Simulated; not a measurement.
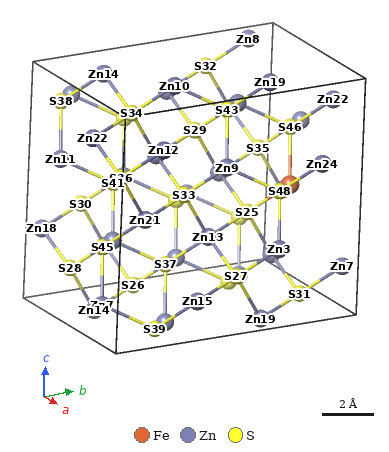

Starting structure of a defect cell of composition Zn₂₃FeS₂₄. Style: ball-and-stick. Shown: the cell of the calculation, slightly off an axis.

Case: Fe on a Zn site (b), charge +0, atoms relaxed at the host's cell.

Theory: DFT PBE, scalar-relativistic, plane waves, PAW.

Settings: plane-wave cutoff 420 eV; k-point mesh 2 × 2 × 2; occupations gaussian; smearing width 0.01 eV; mesh shifted by (0.5, 0.5, 0.5); collinear spin; atoms relaxed in a fixed cell; force threshold 0.025 eV/Å; at most 45 steps.

```xyz
48
Lattice="3.8441 -6.6581 -6.3046 -7.6881 0.0000 -6.3046 3.8441 6.6581 -6.3046" Properties=species:S:1:pos:R:3 pbc="T T T"
Fe   -1.9220   -1.1097  -12.6076
Zn   -1.9220   -1.1097   -6.3030
Zn    0.0000   -4.4387  -12.6076
Zn    1.9220   -1.1097   -6.3030
Zn    0.0000    2.2194  -12.6076
Zn    0.0000    2.2194   -6.3030
Zn   -3.8441   -4.4387  -12.6076
Zn   -1.9220    5.5484  -12.6076
Zn    1.9220   -1.1097  -12.6076
Zn    3.8441    2.2194  -12.6076
Zn   -3.8441    2.2194  -12.6076
Zn    5.7661   -1.1097  -12.6076
Zn    0.0000   -2.2194   -9.4553
Zn    3.8441    4.4387   -9.4553
Zn    1.9220   -5.5484   -9.4553
Zn   -3.8441   -2.2194   -9.4553
Zn    1.9220    1.1097   -9.4553
Zn   -5.7661    1.1097   -9.4553
Zn    1.9220    1.1097  -15.7599
Zn    0.0000    4.4387   -9.4553
Zn    3.8441   -2.2194   -9.4553
Zn   -1.9220    1.1097  -15.7599
Zn   -1.9220    1.1097   -9.4553
Zn    0.0000   -2.2194  -15.7599
S    -1.9220   -1.1097  -10.2467
S    -1.9220   -1.1097   -3.9421
S     0.0000   -4.4387  -10.2467
S     1.9220   -1.1097   -3.9421
S     0.0000    2.2194  -10.2467
S     0.0000    2.2194   -3.9421
S    -3.8441   -4.4387  -10.2467
S    -1.9220    5.5484  -10.2467
S     1.9220   -1.1097  -10.2467
S     3.8441    2.2194  -10.2467
S    -3.8441    2.2194  -10.2467
S     5.7661   -1.1097  -10.2467
S     0.0000   -2.2194   -7.0944
S     3.8441    4.4387   -7.0944
S     1.9220   -5.5484   -7.0944
S    -3.8441   -2.2194   -7.0944
S     1.9220    1.1097   -7.0944
S    -5.7661    1.1097   -7.0944
S     1.9220    1.1097  -13.3990
S     0.0000    4.4387   -7.0944
S     3.8441   -2.2194   -7.0944
S    -1.9220    1.1097  -13.3990
S    -1.9220    1.1097   -7.0944
S     0.0000   -2.2194  -13.3990
```

Question: Where does the relaxation end?

Answer: The largest move is that of S25, 0.026 Å along [1 1 1]. By element the largest moves are S 0.026 Å, Fe 0.009 Å, Zn 0.005 Å. The cell stays as it was. Among the contacts that change: Fe1–S45 2.356 → 2.331 Å, Fe1–S25 2.361 → 2.344 Å. After 2 geometry steps the energy has fallen by 9.0 meV per cell of the calculation. The largest force component goes from 0.19 to 0.0062 eV/Å. Cost: 7 min on 4 threads of Arm Neoverse V1 (shared host), peak memory 4.5 GiB.

Step by step:

```tsv
step	E − E(0), meV/atom	largest force component, eV/Å
0	0.00	0.1855
1	-0.15	0.0852
2	-0.19	0.0062
```
